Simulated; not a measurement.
**Run report: CO$_{2}$, band-structure calculation**

The run: band-structure calculation of CO$_{2}$ (I-42d, 6 atoms in the cell). Method and program: DFT r2SCAN, scalar-relativistic, plane waves, PAW, no spin polarisation.

The structure derives from a Materials Project entry. Figures and captions count atoms from 1; the log counts them from 0 in places.

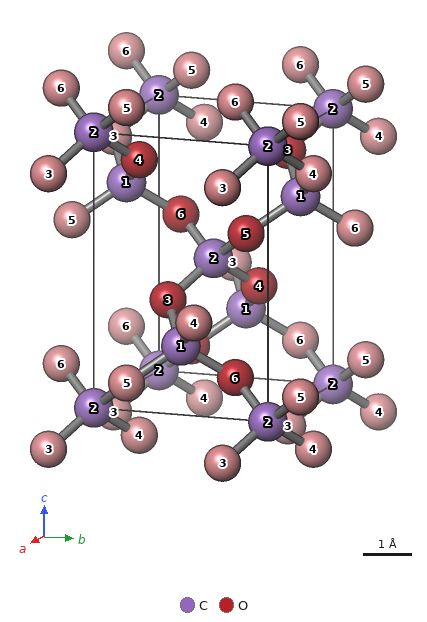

Fig. 1: The structure as given in the input (ball-and-stick view of the cell 2 times as large as that of the calculation, set on its symmetry axes, seen slightly off an axis; neighbours outside the cell are drawn fainter; atoms are numbered from 1 in the order of the input). Near neighbours in the crystal (not all of them lie inside the picture): C has 4 O at 1.39 Å; O has 2 C at 1.39 Å.

Summary:

```json
{"quantity": "outcome", "value": "converged"}
{"quantity": "space group (tolerance 0.01 Å)", "value": "I-42d (122)"}
{"quantity": "electrons treated", "value": "32"}
{"quantity": "free energy", "value": "−2772.9843 eV"}
{"quantity": "Fermi energy", "value": "9.256 eV"}
{"quantity": "gap on the k-point mesh", "value": "8.60 eV"}
{"quantity": "gap on the band path", "value": "8.60 eV"}
{"quantity": "pressure", "value": "0.04 GPa"}
{"quantity": "largest force (length of the vector)", "value": "under 0.001 eV/Å"}
{"quantity": "hardware", "value": "2 threads of Oxide Virtual Turin-like (Zen 5), 32 GiB of memory available, shared host"}
{"quantity": "wall time", "value": "65 s (CPU time 2.2 min)"}
{"quantity": "peak memory", "value": "0.54 GiB"}
```

The input:
```yaml
crystal:
  lattice:
    - [-1.9545934912, 1.9545934912, 2.9672543346]
    - [1.9545934912, -1.9545934912, 2.9672543346]
    - [1.9545934912, 1.9545934912, -2.9672543346]
  atoms:
    - { symbol: C, position: [0.75, 0.25, 0.5] }
    - { symbol: C, position: [0.0, 0.0, 0.0] }
    - { symbol: O, position: [0.7076107859, 0.125, 0.0826107859] }
    - { symbol: O, position: [0.0423892141, 0.625, 0.9173892141] }
    - { symbol: O, position: [0.375, 0.2923892141, 0.4173892141] }
    - { symbol: O, position: [0.875, 0.9576107859, 0.5826107859] }
basis:
  ecutwfc: 500
kpoints:
  mp_grid: { grid: [8, 8, 8] }
  band_path:
    path:
      - [[0.0, 0.0, 0.0], [0.0, 0.0, 0.5], [0.25, 0.25, 0.25], [0.0, 0.5, 0.0], [0.0, 0.0, 0.0], [0.5, 0.5, -0.5], [0.35847842, 0.64152158, -0.35847842]]
      - [[-0.35847842, 0.35847842, 0.35847842], [0.0, 0.0, 0.0]]
      - [[0.0, 0.0, 0.5], [-0.21695684, 0.21695684, 0.5]]
      - [[0.5, 0.5, -0.21695684], [0.5, 0.5, -0.5]]
    npoints: 14
hamiltonian:
  xc: r2scan
scf:
  occupations: { method: gaussian, width: 0.02 }
  n_extra_bands: 15
output:
  forces: true
  stress: true
  eigenvalues: true
  populations: true
  dos: { projected: true, de: 0.02, nscf_kmesh: { grid: [12, 12, 12] } }
  bader: true
  write_density: true
  write_potential: true
  elf: true
  volumetric_format: npy
```

Run as:
```bash
dft run input.yaml --threads 2 --pin off --max-ram 5120MiB --backend cpu --events-out ev --progress --plain --runs-dir out
```

What the program printed:
```
scf.n_extra_bands = 15 over 16 filled bands (N_el = 32.0): the run solves 31 bands
Engine: dft, x86_64-unknown-linux-gnu
Pseudopotentials: kind: paw
Pseudopotential: C, paw, valence charge 4, recommended cutoff 500 eV (meta_gga), C.paw
Pseudopotential: O, paw, valence charge 6, recommended cutoff 500 eV (meta_gga), O.paw
Functional definition: r2SCAN
  parameter k0 = 0.174
  parameter k1 = 0.065
  parameter a1 = 4.9479
  exchange = r2scan_x(k0 = k0, k1 = k1, a1 = a1)
  correlation = r2scan_c
Crystal: 6 atoms, lattice volume = 45.345 Å³
Basis set: ecut = 500 eV, 1147 PW (Γ), exchange–correlation on 120×120×120 points (64 copies of the dense FFT grid, shifted against one another)
Bands: 31, of which v1, the nominal top of the filled ones, is band 16 counted from 1 (15 counted from 0)
Symmetry: 8 space group operations
Space group: I-42d (ITA 122), of the structure as read, at distance tolerance 3.6e-5 Å
k-points: 59 of 512 (time reversal used)
Non-local potential: C, projectors of the file, l = 0: 2, l = 1: 2, l = 2: 1
Non-local potential: O, projectors of the file, l = 0: 2, l = 1: 2, l = 2: 1
PAW form: soft (Blöchl's): semilocal exchange-correlation on the pseudo side does not see the compensation charge
PAW frozen core: C, regenerated for the run's functional (the file was generated under x = pbe(κ = 0.804, μ = 0.2195149727645171), c = pbe(β = 0.06672455060314922))
PAW frozen core: O, regenerated for the run's functional (the file was generated under x = pbe(κ = 0.804, μ = 0.2195149727645171), c = pbe(β = 0.06672455060314922))
PAW one-centre angular grid: C, 302 points (default); XC on 239 of its mesh's 2573 points in the sphere
PAW one-centre angular grid: O, 302 points (default); XC on 160 Gauss nodes
Initial density: superposition of atomic densities (neutral atoms: chi_scale 0, normalization atom), corrected by the library's trained network
Initial wavefunctions: pseudopotential atomic-orbital guess
Functional: x = r2scan, c = r2scan; τ floored in thin density (d = 2e-4 eV/Å³)
SCF iter   1: F=—  HF=-2772.875352 eV  |F-HF|=—  |Δ(HF+E_count)|=         —  Δρ=1.71e-2  dr2=1.07e-1  dr2_τ=7.16e-1  ethr=1.77e-3  ⟨swp⟩=6.2  Hψ=8529  notcnv=0  defer=54
preconditioner: auto → none  [insulator: Δε(μ)=8.735 eV  Ē_g=25.201 eV  σ=0.020 eV  W_gap=1.00  n_scr=14 (ndim 8)  ℏωp=31.2 eV  f_vac=0.029  D(μ)=0.00/eV (n_scr^D=0)  ε∞_Penn≈2.5]
SCF iter   2: F=—  HF=-2772.984271 eV  |F-HF|=—  |Δ(HF+E_count)|=   1.09e-1  Δρ=7.40e-3  dr2=6.67e-3  dr2_τ=5.03e-3  ethr=3.34e-4  ⟨swp⟩=2.0  Hψ=3445  notcnv=0  defer=571
SCF iter   3: F=—  HF=-2772.984006 eV  |F-HF|=—  |Δ(HF+E_count)|=   2.64e-4  Δρ=3.12e-3  dr2=1.19e-3  dr2_τ=1.78e-4  ethr=2.08e-5  ⟨swp⟩=2.0  Hψ=2257  notcnv=0  defer=571
SCF iter   4: F=—  HF=-2772.984267 eV  |F-HF|=—  |Δ(HF+E_count)|=   2.61e-4  Δρ=1.19e-3  dr2=1.66e-4  dr2_τ=2.47e-5  ethr=3.71e-6  ⟨swp⟩=1.4  Hψ=1443  notcnv=0  defer=571
SCF iter   5: F=—  HF=-2772.984291 eV  |F-HF|=—  |Δ(HF+E_count)|=   2.40e-5  Δρ=2.02e-4  dr2=4.59e-6  dr2_τ=7.40e-7  ethr=5.19e-7  ⟨swp⟩=2.3  Hψ=2228  notcnv=0  defer=571
SCF iter   6: F=—  HF=-2772.984293 eV  |F-HF|=—  |Δ(HF+E_count)|=   1.74e-6  Δρ=2.28e-5  dr2=5.33e-8  dr2_τ=9.84e-9  ethr=3.13e-10  ⟨swp⟩=11.9  Hψ=13951  notcnv=0
SCF iter   7: F=-2772.984293 eV  HF=-2772.984293 eV  |F-HF|=1.21e-10  |Δ(HF+E_count)|=   3.31e-8  Δρ=1.27e-6  dr2=2.70e-10  dr2_τ=5.71e-11  ethr=1.66e-10  ⟨swp⟩=5.9  Hψ=8208  notcnv=0
SCF 1 converged in 7 iterations: F = -2772.984293 eV  dr2 = 2.70e-10
  greatest PAW one-centre occupation: 0.873 electrons in one spin orbital (limit 2), on the O atom at site 4 (counted from 0), in its partial waves of l = 0
NSCF: frozen V_eff on 130 k-points
NSCF: frozen V_eff on 163 k-points
SCF converged after 7 iterations
Free energy (F): -2772.984293 eV
Harris-Foulkes:  -2772.984293 eV  (|F-HF|=1.21e-10)
Internal energy: -2772.984293 eV  (E = F + TS)
E sigma→0 (E₀):  -2772.984293 eV
Fermi energy:    9.256117 eV
--- Per-component energies (eV) ---
  E_band       = -130.294201
  E_kinetic    = 887.815594
  E_local      = -1733.766981  (includes V_loc(G=0)·N_el)
  E_nonlocal   = 241.521172
  E_hartree    = 575.901915
  E_xc         = -384.179239
  E_vxc        = -549.346199  (∫ρ·V_xc dr)
  E_paw        = -842.975497  (= ΣΔE_a)
  E_vpaw       = -163.059675  (= ΣTr[D̂ρ^β])
  E_aug_tail   = 0.004422  (compensation charges beyond the density's cutoff)
  E_vtau       = 34.733727  (kinetic-family band-sum trace: ∫τ·v_τ [+ j·A + Jᵃ·Aᵃ] dr)
  E_ewald      = -1517.128366
  E_core_change = -0.177311  (= ΣΔE_core)
  E_smearing   = -0.000000  (= −TS)
  E_closure    = 0.000000  (closes the sum)
  Σ components = -2772.984293   (vs F -2772.984293, Δ=0.00e0)
--- Forces (eV/Å), atoms counted from 1 ---
  atom   1  C     -0.00000000    -0.00000000     0.00000000
  atom   2  C     -0.00000000     0.00000000     0.00000000
  atom   3  O     -0.00000000    -0.00035983     0.00000000
  atom   4  O      0.00000000     0.00035983     0.00000000
  atom   5  O      0.00035983     0.00000000     0.00000000
  atom   6  O     -0.00035983     0.00000000     0.00000000
  max |Σ_I F_I| component: 1.41e-16 eV/Å
--- Stress (GPa, compression-positive) ---
        0.042376      -0.000000       0.000000
       -0.000000       0.042376      -0.000000
       -0.000000      -0.000000       0.041161
  P = ⅓ Tr σ = 0.0420 GPa (0.420 kbar)
--- Band table (eV; the first three rows and the last of 59) ---
  k-point 0: bands = ["-20.3883", "-15.0439", "-15.0439", "-14.3229", "-10.1899", "-4.9748", "-4.9748", "-3.6325", "0.2451", "1.0424", "2.3552", "3.6482", "3.6482", "4.1342", "4.1342", "4.5809", "13.5536", "15.2741", "15.4438", "15.4438", "18.5412", "18.7520", "19.4888", "21.5655", "21.5655", "23.9657", "23.9977", "26.0828", "26.2208", "26.2208", "28.5404"]
  k-point 1: bands = ["-20.2424", "-15.4207", "-15.0783", "-14.4095", "-9.8094", "-5.2047", "-4.7562", "-3.4375", "0.0741", "1.3250", "2.4772", "3.5020", "3.7872", "3.8353", "4.0208", "4.4129", "13.7424", "15.3867", "15.5907", "15.6627", "18.5052", "18.6673", "19.4126", "21.5233", "21.8814", "23.1571", "24.0523", "25.7934", "26.2939", "26.3118", "29.2436"]
  k-point 2: bands = ["-19.8157", "-16.2780", "-15.1476", "-14.6434", "-8.9280", "-5.6988", "-4.1860", "-3.0600", "-0.2651", "1.8813", "2.4166", "2.7457", "3.7418", "3.7810", "4.1277", "4.3106", "14.0760", "15.2740", "16.1090", "16.1409", "18.2135", "18.9818", "19.1280", "20.9477", "22.0779", "22.3424", "24.1101", "25.2735", "26.3610", "27.6553", "29.4190"]
  k-point 58: bands = ["-18.2436", "-18.2436", "-15.3217", "-15.3217", "-5.9580", "-5.9580", "-3.5975", "-3.5975", "1.5235", "1.5235", "1.7001", "1.7001", "2.0230", "2.0230", "4.9183", "4.9183", "14.9202", "14.9202", "16.8556", "16.8556", "17.4429", "17.4429", "20.7299", "20.7299", "21.8806", "21.8806", "25.2144", "25.2144", "25.9464", "25.9464", "29.3209"]
--- Löwdin populations: 6 sites ---
  site symbol       q [e]
     0      C      3.1892
     1      C      3.1892
     2      O      6.3217
     3      O      6.3217
     4      O      6.3217
     5      O      6.3217
  spilling = 0.010466 (of n_electrons = 32.000000)
--- Bader charges: 6 sites ---
  site symbol  charge [e]  shift [e]
     0      C      2.2263     0.0092
     1      C      2.2264     0.0093
     2      O     -1.1132     0.0046
     3      O     -1.1132     0.0046
     4      O     -1.1131     0.0046
     5      O     -1.1132     0.0046
  estimated error of the sums over rays = 2.7e-4 e
```

File bader_charges.tsv:
```
# site	symbol	x_ang	y_ang	z_ang	partial_charge_e	electrons	volume_ang3	relative_density_drop	shared_charge_e	partial_wave_shift_e
# quadrature_error_electrons = 2.7e-4
0	C	0.0000	1.9546	1.4836	2.22633	3.77367	2.24	-	2.22633	0.00923
1	C	0.0000	0.0000	0.0000	2.22635	3.77365	2.24	-	2.22635	0.00928
2	O	-0.9773	1.3002	2.2254	-1.11319	9.11319	10.21	-	-1.11319	0.00465
3	O	2.9319	0.6544	-0.7418	-1.11323	9.11323	10.22	-	-1.11323	0.00465
4	O	0.6544	0.9773	0.7418	-1.11309	9.11309	10.21	-	-1.11309	0.00461
5	O	1.3002	0.9773	3.7091	-1.11318	9.11318	10.22	-	-1.11318	0.00460
```

File populations.tsv:
```
# site	symbol	l	j	q
# orbitals = lowdin
# n_electrons = 32.000000
# spilling = 0.010466
0	C	0_2S	-	0.843810
0	C	1_2P	-	2.345351
1	C	0_2S	-	0.843810
1	C	1_2P	-	2.345351
2	O	0_2S	-	1.595022
2	O	1_2P	-	4.726671
3	O	0_2S	-	1.595022
3	O	1_2P	-	4.726671
4	O	0_2S	-	1.595022
4	O	1_2P	-	4.726671
5	O	0_2S	-	1.595022
5	O	1_2P	-	4.726671
```

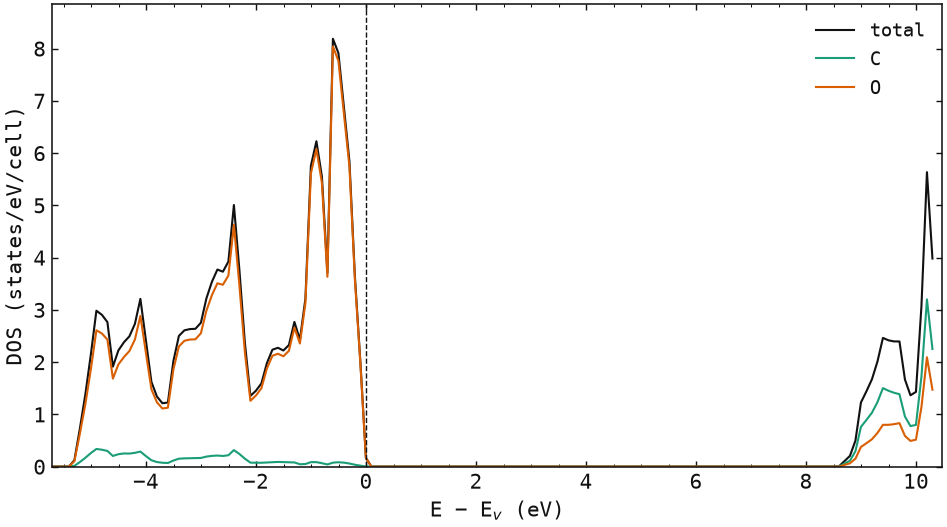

Fig. 2: Density of states (projected on Löwdin-orthogonalised atomic shells), with energies from the valence-band top. There is a gap of 8.60 eV on the k-point mesh.

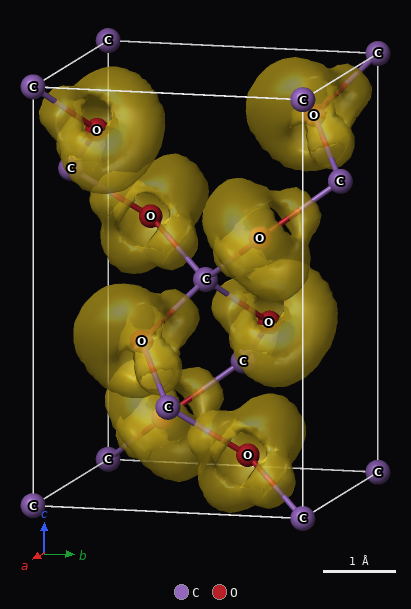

Fig. 3: Isosurface of the electron localisation function at 0.75 (yellow), seen slightly off an axis. Core shells and regions of very low density are left out. Sticks mark near contacts. The outline is the cell set on symmetry axes. Values along some short contacts: C–O (1.39 Å): the ELF peaks at about 0.90 between the atoms (a polar covalent bond). In a PAW calculation such maps are meaningful between the atoms, not at the nuclei.

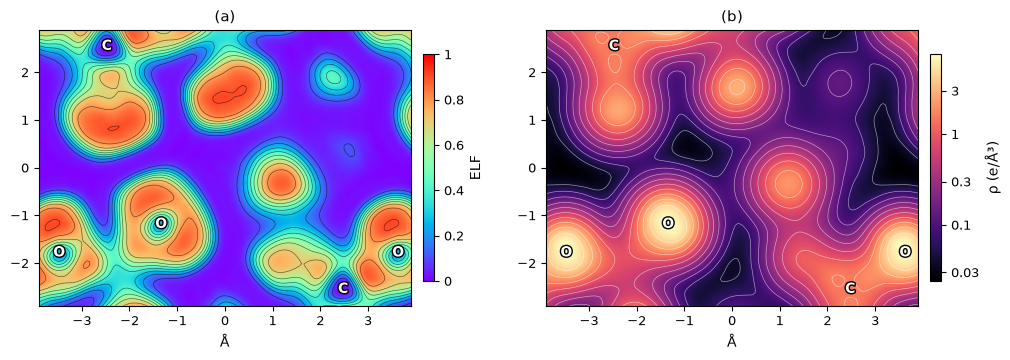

Fig. 4: (a) ELF; (b) valence electron density on the (111) plane of the conventional cell. Away from the nuclei the density in this plane falls to 0.02 e/Å³ at its lowest.

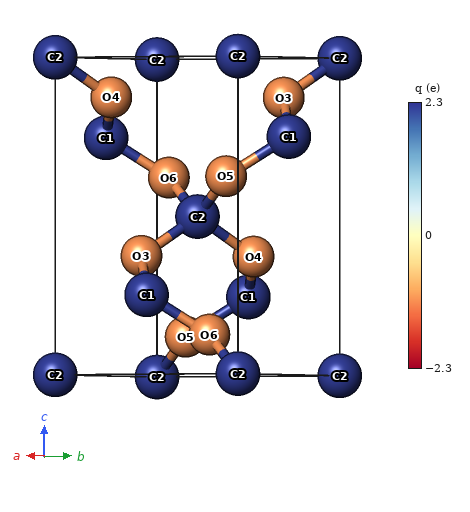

Fig. 5: Bader charges, as the colour of each atom (ball-and-stick view of the cell 2 times as large as that of the calculation, set on its symmetry axes, seen at an oblique angle; atoms are numbered from 1 in the order of the input). By element: C +2.23 and O −1.11 e.
